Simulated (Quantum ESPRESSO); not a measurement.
## Geometry relaxation, with input and output: Mg (part 3 of 3)

Mg (P-1, 2 atoms in the cell); Kohn-Sham DFT of a periodic cell, BLYP with D3, PseudoDojo 0.5 SR PBE stringent, no spin polarisation (Quantum ESPRESSO 7.5); cutoff 1142.88 eV, 4×4×3 k-mesh, fermi-dirac of 0.05 eV. The structure derives from a Materials Project entry.

Geometry of the input (Å; fractional positions):
```
-0.0018  -2.3255  -2.3262
0.2292  2.3421  -2.3428
4.5705  0.2310  -0.2274
Mg 0.5011  0.4925  0.5407
Mg 0.9989  0.0075  0.9593
```

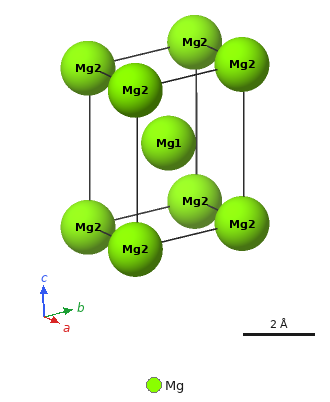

Figure 1. The geometry at step 7 of the log (spheres-only view of the cell of the calculation, seen at an oblique angle; atoms are numbered from 1 in the order of the input).

Output, continued
```
   -70.8567 -70.8555 -37.7432 -37.7367 -37.7312 -37.7286 -37.7246 -37.7168
     0.5008   2.8812   7.1615   9.3972  11.9248  13.0178  14.0969  14.8134

          k =-0.0175-0.0004-0.3531 (  4361 PWs)   bands (ev):

   -70.8567 -70.8550 -37.7412 -37.7372 -37.7349 -37.7300 -37.7284 -37.7178
     0.5586   6.5296   6.9772   7.6288   8.7788  11.8600  13.0086  13.8179

          k = 0.2235-0.0123-0.3414 (  4343 PWs)   bands (ev):

   -70.8568 -70.8549 -37.7414 -37.7390 -37.7333 -37.7314 -37.7272 -37.7172
     1.1267   4.1408   7.5484   8.8367   9.0530  10.8721  12.0506  15.1952

          k =-0.2586 0.0115-0.3648 (  4344 PWs)   bands (ev):

   -70.8559 -70.8558 -37.7412 -37.7389 -37.7345 -37.7320 -37.7231 -37.7198
     1.5828   3.2652   7.1388   8.5195   9.6785  11.7685  13.8078  13.8829

          k = 0.0355-0.5297 0.1760 (  4362 PWs)   bands (ev):

   -70.8557 -70.8555 -37.7405 -37.7400 -37.7364 -37.7358 -37.7227 -37.7224
     3.0615   3.1232   8.5318   8.6496   9.7191   9.7710  11.5209  11.5611

          k = 0.2766-0.5416 0.1877 (  4346 PWs)   bands (ev):

   -70.8563 -70.8549 -37.7438 -37.7408 -37.7354 -37.7305 -37.7289 -37.7187
     3.4128   4.2980   5.3245   7.0841  10.1232  10.8915  11.8077  13.7107

          k =-0.2056-0.5178 0.1643 (  4349 PWs)   bands (ev):

   -70.8563 -70.8549 -37.7437 -37.7407 -37.7354 -37.7304 -37.7288 -37.7188
     3.4121   4.2919   5.3286   7.0927  10.1264  10.9096  11.7946  13.6839

          k = 0.0178-0.3532-0.0004 (  4358 PWs)   bands (ev):

   -70.8567 -70.8550 -37.7412 -37.7372 -37.7349 -37.7299 -37.7283 -37.7180
     0.5601   6.5279   6.9683   7.6250   8.7872  11.8668  13.0214  13.8317

          k = 0.2589-0.3651 0.0113 (  4347 PWs)   bands (ev):

   -70.8559 -70.8558 -37.7413 -37.7389 -37.7345 -37.7320 -37.7233 -37.7196
     1.5880   3.2595   7.1363   8.5057   9.6937  11.7600  13.8129  13.8943

          k =-0.2232-0.3414-0.0121 (  4341 PWs)   bands (ev):

   -70.8568 -70.8549 -37.7414 -37.7390 -37.7333 -37.7314 -37.7272 -37.7171
     1.1245   4.1492   7.5530   8.8379   9.0477  10.8489  12.0374  15.2175

          k =-0.0003 0.3536 0.3535 (  4368 PWs)   bands (ev):

   -70.8558 -70.8558 -37.7365 -37.7365 -37.7349 -37.7349 -37.7239 -37.7239
     2.2616   2.2617   8.6012   8.6018   9.8704   9.8705  14.8418  14.8424

          k = 0.2408 0.3417 0.3652 (  4347 PWs)   bands (ev):

   -70.8558 -70.8558 -37.7450 -37.7449 -37.7306 -37.7306 -37.7199 -37.7197
     3.0418   3.0490   5.3667   5.3814  14.1821  14.2025  15.2280  15.2308

          k =-0.0180 0.5301 0.1771 (  4346 PWs)   bands (ev):

   -70.8556 -70.8556 -37.7401 -37.7401 -37.7362 -37.7362 -37.7232 -37.7230
     3.0956   3.0985   9.0518   9.0625   9.7551   9.7648  11.0403  11.0563

          k = 0.2231 0.5182 0.1888 (  4355 PWs)   bands (ev):

   -70.8556 -70.8556 -37.7404 -37.7403 -37.7328 -37.7327 -37.7264 -37.7263
     3.6504   3.6546   6.5851   6.6017  11.0616  11.0695  11.6287  11.6421

          k =-0.2590 0.5419 0.1654 (  4355 PWs)   bands (ev):

   -70.8556 -70.8556 -37.7441 -37.7440 -37.7350 -37.7350 -37.7205 -37.7203
     4.0840   4.0936   5.7541   5.7662   9.8680   9.8699  14.0322  14.0552

          k = 0.0351 0.0008 0.7062 (  4350 PWs)   bands (ev):

   -70.8553 -70.8553 -37.7438 -37.7438 -37.7381 -37.7380 -37.7218 -37.7216
     5.1671   5.1715   6.0985   6.1057  10.7362  10.7522  11.1518  11.1591

          k = 0.2762-0.0111 0.7179 (  4362 PWs)   bands (ev):

   -70.8553 -70.8553 -37.7401 -37.7401 -37.7373 -37.7372 -37.7264 -37.7263
     5.7312   5.7314   7.0157   7.0264   7.6711   7.6780   9.8536   9.8706

     the Fermi energy is     5.6874 ev

!    total energy              =    -237.44793578 Ry
     estimated scf accuracy    <          6.6E-12 Ry
     smearing contrib. (-TS)   =      -0.00074284 Ry
     internal energy E=F+TS    =    -237.44719294 Ry

     The total energy is F=E-TS. E is the sum of the following terms:
     one-electron contribution =    -190.18498325 Ry
     hartree contribution      =      88.83945753 Ry
     xc contribution           =     -31.43237957 Ry
     ewald contribution        =    -104.61843844 Ry
     DFT-D3 Dispersion         =      -0.05084922 Ry

     convergence has been achieved in   7 iterations

     Forces acting on atoms (cartesian axes, Ry/au):

     atom    1 type  1   force =    -0.00038843    0.00013293   -0.00012897
     atom    2 type  1   force =     0.00038843   -0.00013293    0.00012897

     Total force =     0.000609     Total SCF correction =     0.000013
     Energy error            =      6.8E-06 Ry
     Gradient error          =      3.9E-04 Ry/Bohr

     bfgs converged in  14 scf cycles and  13 bfgs steps
     (criteria: energy <  1.0E-05 Ry, force <  4.0E-04 Ry/Bohr)

     End of BFGS Geometry Optimization

     Final energy             =    -237.4479357798 Ry

     File ./tmp/pwscf.bfgs deleted, as requested
Begin final coordinates

ATOMIC_POSITIONS (crystal)
Mg               0.4999969248        0.5074343601        0.5030964036
Mg               1.0000030752       -0.0074343601        0.9969035964
End final coordinates

=------------------------------------------------------------------------------=
   JOB DONE.
=------------------------------------------------------------------------------=
```

Trajectory as extended XYZ (Å, eV, eV/Å), 14 frames, from step=0 to step=13
```
2
Lattice="-0.0018 -2.3255 -2.3262 0.2292 2.3421 -2.3428 4.5705 0.2310 -0.2274" Properties=species:S:1:pos:R:3:forces:R:3 step=0 energy=-3230.49727
Mg    2.5831    0.1129   -2.4424   -0.7477   0.2702  -0.2546
Mg    4.3846   -2.0837   -2.5595    0.7477  -0.2702   0.2546
2
Lattice="-0.0018 -2.3255 -2.3262 0.2292 2.3421 -2.3428 4.5705 0.2310 -0.2274" Properties=species:S:1:pos:R:3:forces:R:3 step=1 energy=-3230.52466
Mg    2.5677    0.1185   -2.4477   -0.6886   0.2351  -0.2223
Mg    4.4000   -2.0892   -2.5542    0.6886  -0.2351   0.2223
2
Lattice="-0.0018 -2.3255 -2.3262 0.2292 2.3421 -2.3428 4.5705 0.2310 -0.2274" Properties=species:S:1:pos:R:3:forces:R:3 step=2 energy=-3230.55193
Mg    2.5506    0.1244   -2.4532   -0.6203   0.2026  -0.1918
Mg    4.4171   -2.0951   -2.5487    0.6203  -0.2026   0.1918
2
Lattice="-0.0018 -2.3255 -2.3262 0.2292 2.3421 -2.3428 4.5705 0.2310 -0.2274" Properties=species:S:1:pos:R:3:forces:R:3 step=3 energy=-3230.58637
Mg    2.5249    0.1330   -2.4614   -0.4834   0.1574  -0.1487
Mg    4.4429   -2.1037   -2.5405    0.4834  -0.1574   0.1487
2
Lattice="-0.0018 -2.3255 -2.3262 0.2292 2.3421 -2.3428 4.5705 0.2310 -0.2274" Properties=species:S:1:pos:R:3:forces:R:3 step=4 energy=-3230.62203
Mg    2.4862    0.1458   -2.4735   -0.2949   0.0900  -0.0850
Mg    4.4815   -2.1166   -2.5284    0.2949  -0.0900   0.0850
2
Lattice="-0.0018 -2.3255 -2.3262 0.2292 2.3421 -2.3428 4.5705 0.2310 -0.2274" Properties=species:S:1:pos:R:3:forces:R:3 step=5 energy=-3230.64266
Mg    2.4281    0.1649   -2.4915   -0.0018  -0.0210   0.0226
Mg    4.5397   -2.1356   -2.5104    0.0018   0.0210  -0.0226
2
Lattice="-0.0018 -2.3255 -2.3262 0.2292 2.3421 -2.3428 4.5705 0.2310 -0.2274" Properties=species:S:1:pos:R:3:forces:R:3 step=6 energy=-3230.64272
Mg    2.4297    0.1639   -2.4905   -0.0118  -0.0173   0.0190
Mg    4.5380   -2.1347   -2.5113    0.0118   0.0173  -0.0190
2
Lattice="-0.0018 -2.3255 -2.3262 0.2292 2.3421 -2.3428 4.5705 0.2310 -0.2274" Properties=species:S:1:pos:R:3:forces:R:3 step=7 energy=-3230.64278
Mg    2.4304    0.1627   -2.4893   -0.0181  -0.0144   0.0161
Mg    4.5373   -2.1334   -2.5126    0.0181   0.0144  -0.0161
2
Lattice="-0.0018 -2.3255 -2.3262 0.2292 2.3421 -2.3428 4.5705 0.2310 -0.2274" Properties=species:S:1:pos:R:3:forces:R:3 step=8 energy=-3230.64287
Mg    2.4304    0.1613   -2.4877   -0.0219  -0.0121   0.0138
Mg    4.5374   -2.1320   -2.5141    0.0219   0.0121  -0.0138
2
Lattice="-0.0018 -2.3255 -2.3262 0.2292 2.3421 -2.3428 4.5705 0.2310 -0.2274" Properties=species:S:1:pos:R:3:forces:R:3 step=9 energy=-3230.64300
Mg    2.4297    0.1592   -2.4855   -0.0249  -0.0094   0.0110
Mg    4.5380   -2.1299   -2.5164    0.0249   0.0094  -0.0110
2
Lattice="-0.0018 -2.3255 -2.3262 0.2292 2.3421 -2.3428 4.5705 0.2310 -0.2274" Properties=species:S:1:pos:R:3:forces:R:3 step=10 energy=-3230.64318
Mg    2.4281    0.1562   -2.4822   -0.0264  -0.0060   0.0073
Mg    4.5396   -2.1270   -2.5196    0.0264   0.0060  -0.0073
2
Lattice="-0.0018 -2.3255 -2.3262 0.2292 2.3421 -2.3428 4.5705 0.2310 -0.2274" Properties=species:S:1:pos:R:3:forces:R:3 step=11 energy=-3230.64342
Mg    2.4252    0.1519   -2.4775   -0.0255  -0.0017   0.0027
Mg    4.5426   -2.1227   -2.5244    0.0255   0.0017  -0.0027
2
Lattice="-0.0018 -2.3255 -2.3262 0.2292 2.3421 -2.3428 4.5705 0.2310 -0.2274" Properties=species:S:1:pos:R:3:forces:R:3 step=12 energy=-3230.64365
Mg    2.4198    0.1459   -2.4708   -0.0193   0.0028  -0.0023
Mg    4.5480   -2.1166   -2.5311    0.0193  -0.0028   0.0023
2
Lattice="-0.0018 -2.3255 -2.3262 0.2292 2.3421 -2.3428 4.5705 0.2310 -0.2274" Properties=species:S:1:pos:R:3:forces:R:3 step=13 energy=-3230.64375
Mg    2.4148    0.1419   -2.4663   -0.0100   0.0034  -0.0033
Mg    4.5529   -2.1127   -2.5355    0.0100  -0.0034   0.0033
```

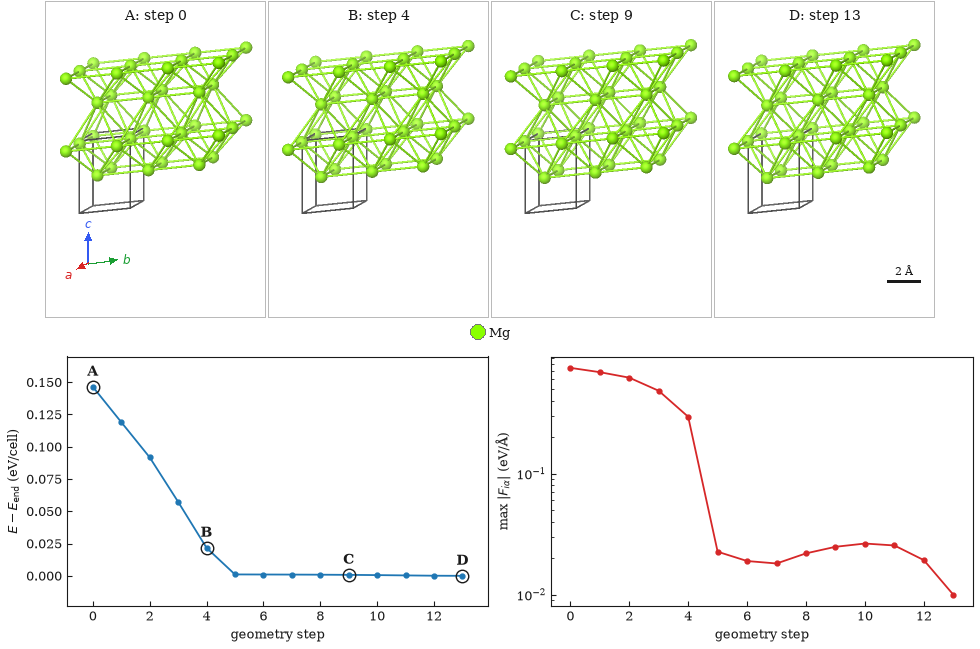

Figure 2. Frames of the relaxation (ball-and-stick view of the cell of the calculation, repeated 2 × 3 × 2, seen slightly off an axis) above the curves, on which the letters mark them (steps are counted from 0).

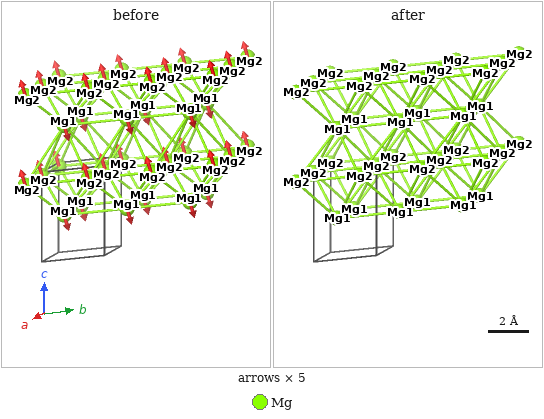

Figure 3. Before (left) and after (right) the relaxation, at one scale (ball-and-stick view of the cell of the calculation, repeated 2 × 3 × 2, seen slightly off an axis). The red arrows give the displacements, magnified 5 times. The largest moves, 0.17 Å, are those of Mg1 and Mg2. The cell stays as it was. Among the contacts that change: Mg1–Mg2 3.386 → 3.103 Å. The space group (tolerance 0.01 Å) goes from P-1 (No. 2) to P2_1/m (No. 11). After 13 geometry steps the energy has fallen by 0.146 eV per cell of the calculation. The largest force component goes from 0.75 to 0.01 eV/Å. (Atoms are counted from 1 in the order of the input.)

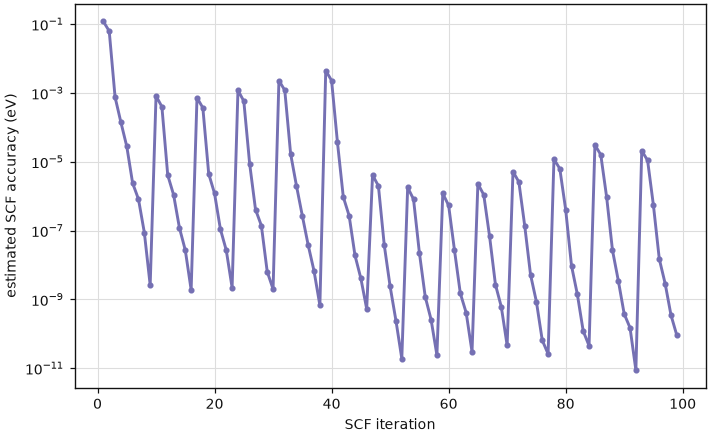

Figure 4. Convergence of the self-consistent field: estimated SCF accuracy against the iteration. The field takes 99 iterations in all.

Results in brief

```tsv
quantity	value
outcome	converged
space group (tolerance 0.01 Å)	P-1 (2) → P2₁/m (11)
electrons treated	20
free energy	−3230.6437 eV
Fermi energy	5.687 eV
gap on the k-point mesh	none (metallic)
final volume	49.56 Å³
largest force (length of the vector) at the end	0.011 eV/Å
final cell	a = 3.289 Å, b = 3.321 Å, c = 4.582 Å, α = 81.99°, β = 90.06°, γ = 89.98°
wall time	2.5 min
peak memory	0.09 GiB
```

Notes

Settings noted for this run: mixing_mode set to TF. Further notes kept with the run: potentials made for another functional. Points of doubt noted for this run: coarse mesh; potentials made for another functional.

Hardware used: one thread of AMD EPYC 7R43 (Zen 3). The host was shared with other jobs.
